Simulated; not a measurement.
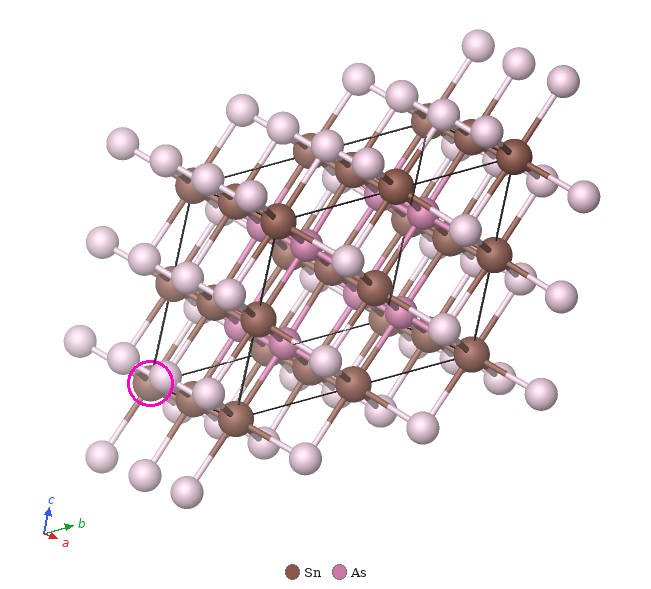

Ball-and-stick drawing of the structure, looking slightly off an axis. Thin lines show the unit cell, with boundary atoms drawn in all their periodic places. Atoms just outside the outline that bond to atoms inside are added, in fainter colours.

Lattice: a = 8.061 Å, b = 8.061 Å, c = 8.061 Å, α = 60.00°, β = 60.00°, γ = 60.00°.

Contacts drawn as bonds: As–Sn up to 3.35 Å (cut-off distances).

The composition is SnAs.

Question: How many neighbours does As have, and of what kind?

Answer: Six Sn in an octahedral arrangement at about 2.8 to 2.9 Å.

Question: How do the bonded atoms link up through the crystal?

Answer: The bonds build a three-dimensional framework.

Question: What pseudo-symmetry does the cell have?

Answer: It is a distorted form of a face-centred cubic structure, space group Fm-3m (No. 225) within 0.25 Å: rock salt (NaCl type).

The model was built from a structure as deposited in the Crystallography Open Database. The cell is a frame of a molecular-dynamics run on it. It was the input of a calculation with the program.
